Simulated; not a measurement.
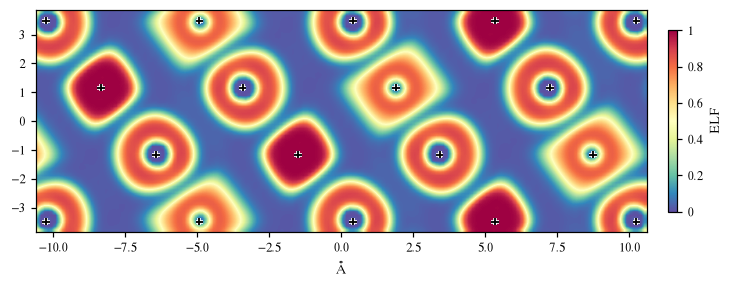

The electron localisation function on a plane through atoms (crosses mark nuclei in the plane).

Method: DFT, PBEsol, PAW with the program's default frozen-core files, scalar-relativistic.

Candidates:
A. BaAlGeH, a = 4.33 Å, b = 4.34 Å, c = 5.22 Å, α = 90.57°, β = 90.21°, γ = 119.57°. Space group P1; changed on purpose from its base cell (equal xy, yz and zx shear strains of +1 %, PAW files).
B. Ba2HN, a = 4.03 Å, b = 4.03 Å, c = 20.49 Å, α = 90.00°, β = 90.00°, γ = 120.00°. Space group R-3m.
C. Sb, a = 4.30 Å, b = 4.30 Å, c = 11.23 Å, α = 90.00°, β = 90.00°, γ = 120.00°. Space group R-3m.

Which candidate gave the map?

Answer. Candidate B: Ba2HN on the (110) plane of the conventional cell, which holds Ba, H and N. Ba–N (2.77 Å): the ELF is about 0.15 at the midpoint (a largely ionic contact). Ba–H (3.01 Å): the ELF climbs to about 1 towards the hydrogen.

Time and hardware: 3 timed runs behind this (inputs of 2 to 4 atoms) took 2.9 to 48 s of wall time each, on one thread of various AMD EPYC and Intel Xeon processors. The hosts were shared, and the program was a development build.
